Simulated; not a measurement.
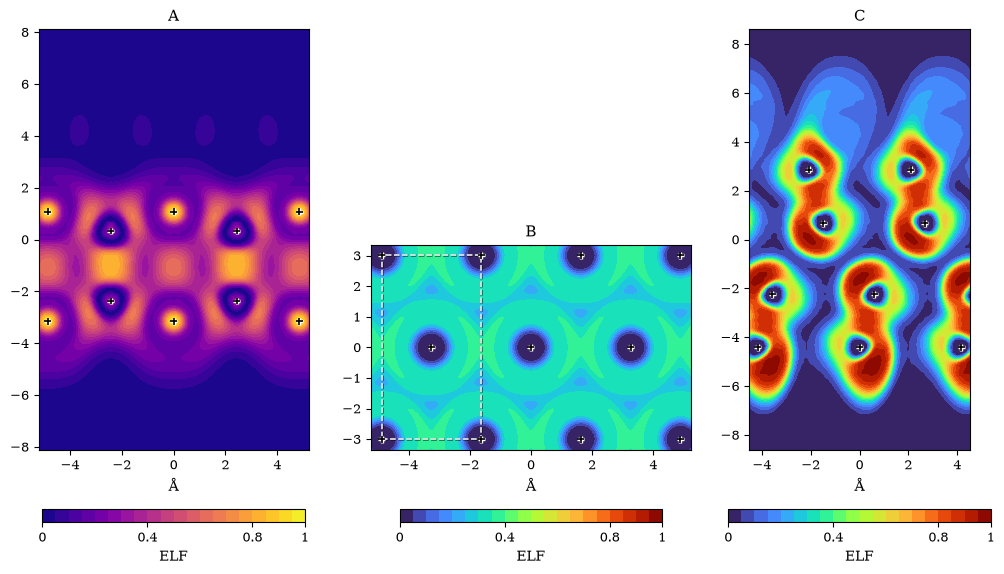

The ELF of 3 systems, each on a plane through atoms (crosses mark nuclei in the plane).

Method: DFT PBE+D3(BJ), scalar-relativistic, plane waves, PAW.

System 1: CuP$_{8}$ (slab), the (100) plane of the calculation cell, a cut from vacuum to vacuum. Computed without spin polarisation.

System 2: Sn, the (011) plane of the conventional cell. Space group I4/mmm.

```
Sn
1.0
     3.25664    0.00000    0.00000
     0.00000    3.25664    0.00000
     0.00000    0.00000    5.05209
Sn
2
Direct
  0.00000 0.00000 0.00000
  0.50000 0.50000 0.50000
```

System 3: Al$_{6}$Cu$_{5}$ (slab), the (100) plane of the calculation cell, a cut from vacuum to vacuum. Relaxed with some atoms or directions held in place (force components of up to 0.6 eV/Å remain); computed without spin polarisation.

```yaml
crystal:
  lattice:
    - [4.81038, 0.00000, 0.00000]
    - [-2.40519, 4.21748, 0.00000]
    - [0.00000, 0.00000, 24.76606]
  atoms:
    - { symbol: Al, position: [0.75000, 0.50000, 0.34321] }
    - { symbol: Cu, position: [0.75000, 0.00000, 0.37448] }
    - { symbol: Cu, position: [0.25000, 0.00000, 0.37448] }
    - { symbol: Al, position: [0.25000, 0.50000, 0.40574] }
    - { symbol: Al, position: [0.90927, 0.81855, 0.45901] }
    - { symbol: Al, position: [0.59073, 0.18145, 0.45901] }
    - { symbol: Al, position: [0.25000, 0.50000, 0.51479] }
    - { symbol: Cu, position: [0.25000, 0.00000, 0.54468] }
    - { symbol: Cu, position: [0.75000, 0.00000, 0.54468] }
    - { symbol: Al, position: [0.75000, 0.50000, 0.56772] }
    - { symbol: Cu, position: [0.75000, 0.50000, 0.65979] }
```

Question: Match each panel to its system.

Answer: Panel A is system 3, Al$_{6}$Cu$_{5}$: the plane holds Cu and Al. Al–Al (2.70 Å): the ELF peaks at about 0.85 between the atoms. Panel B is system 2, Sn: the plane holds Sn. Sn–Sn (3.26 Å): the ELF is about 0.35 at the midpoint. Panel C is system 1, CuP$_{8}$: the plane holds P. P–P (2.25 Å): the ELF peaks at about 0.90 between the atoms.

Wall time of the runs: PBE+D3(BJ) cell relaxation, 2.8 s on 4 threads of AMD EPYC 9R14 (Zen 4); PBE+D3(BJ) relaxation (2 runs, 9 to 11 atoms), 11 to 13 min each on one thread of Intel Xeon at 2.5 GHz (Skylake/Cascade Lake). Launch command of the longest: `dft run input.yaml --threads 1 --pin off --max-ram 2560MiB --backend cpu --events-out ev --progress --plain --runs-dir out`. Each time covers all that its run computed. The hosts were shared with other jobs. The program was a development build.
